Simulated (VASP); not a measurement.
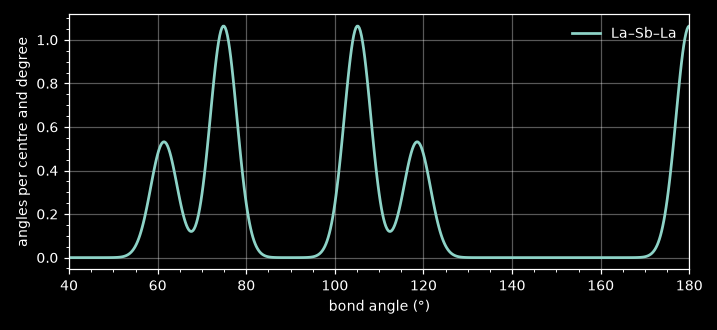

Bond-angle distributions computed from the structure of LaSb; each angle is a Gaussian of σ = 3.0°. Bonds counted: La–Sb up to 4.22 Å. Structure used: a cell listed in the Materials Project, as set up for an electronic-structure calculation.

Give the groups of angles for each curve.

Answer. La–Sb–La: 61° (4 per centre); 75° (8 per centre); 105° (8 per centre); 119° (4 per centre); 180° (4 per centre)

The structure has space group P4/mmm (No. 123); other forms of this composition would give other results.

Time and hardware: the PBE single point behind this (2 atoms in its input) took 41 s (wall time) on one MPI rank of Intel Xeon Platinum 8488C (Sapphire Rapids). The host was shared, so the time is rough.
